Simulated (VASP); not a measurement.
System: Ir (space group P6_3/mmc).

Method: plane-wave DFT, no spin polarisation; energies at scaled volumes of the given cell, shape and fractions fixed, counted from the fit's minimum, third-order Birch-Murnaghan fit (VASP 6.6.1). All runs: no spin polarisation.

occupations Fermi–Dirac; smearing width 0.05 eV; wave cutoff 520 eV.

Settings that differ: PBEsol: k mesh 11×11×6, potentials VASP-PAW-PBE-potentials,-recommended; LDA: k mesh 10×10×6, potentials VASP-PAW-LDA-potentials,-recommended.

Describe the result: the energy against volume, with one curve for each functional. The cases: PBEsol; LDA.

The fitted equilibrium volumes, smallest first, are LDA 13.996, PBEsol 14.158 Å³/atom. The fitted bulk moduli, smallest first, are PBEsol 385.4, LDA 398.3 GPa.

PBEsol:
```json
{"volume (Å³/atom)": "13.75", "energy (meV/atom)": "15"}
{"volume (Å³/atom)": "14.04", "energy (meV/atom)": "1"}
{"volume (Å³/atom)": "14.33", "energy (meV/atom)": "3"}
{"volume (Å³/atom)": "14.63", "energy (meV/atom)": "18"}
{"volume (Å³/atom)": "14.92", "energy (meV/atom)": "44"}
{"volume (Å³/atom)": "15.21", "energy (meV/atom)": "82"}
{"volume (Å³/atom)": "15.50", "energy (meV/atom)": "128"}
```

LDA:
```json
{"volume (Å³/atom)": "13.44", "energy (meV/atom)": "30.26"}
{"volume (Å³/atom)": "13.72", "energy (meV/atom)": "7.27"}
{"volume (Å³/atom)": "14.00", "energy (meV/atom)": "0.00"}
{"volume (Å³/atom)": "14.28", "energy (meV/atom)": "6.67"}
{"volume (Å³/atom)": "14.56", "energy (meV/atom)": "25.68"}
```

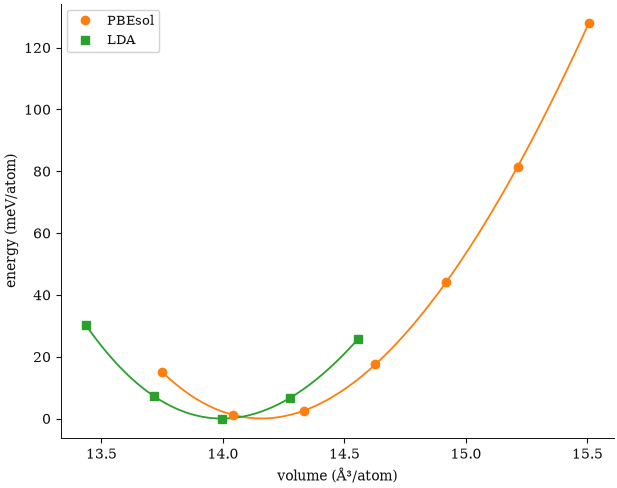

Limits of the calculation: the atomic fractions, and in a volume scan the shape, are frozen while scaling, which makes layered, chain and framework solids too stiff.

Wall-clock times with 2 atoms in the input: LDA equation of state (6 runs), 9.9 to 58 s each on one MPI rank of AMD EPYC 7R43 (Zen 3); PBEsol equation of state (7 runs), 34 s to 4.7 min each on one MPI rank of Intel Xeon Platinum 8375C (Ice Lake); PBEsol single point, 42 s on one MPI rank of Intel Xeon Platinum 8375C (Ice Lake). Launch command: `mpirun -np 1 vasp_std > vasp.out`. The times give a sense of scale, and aren't a controlled comparison. The hosts were shared with other jobs.
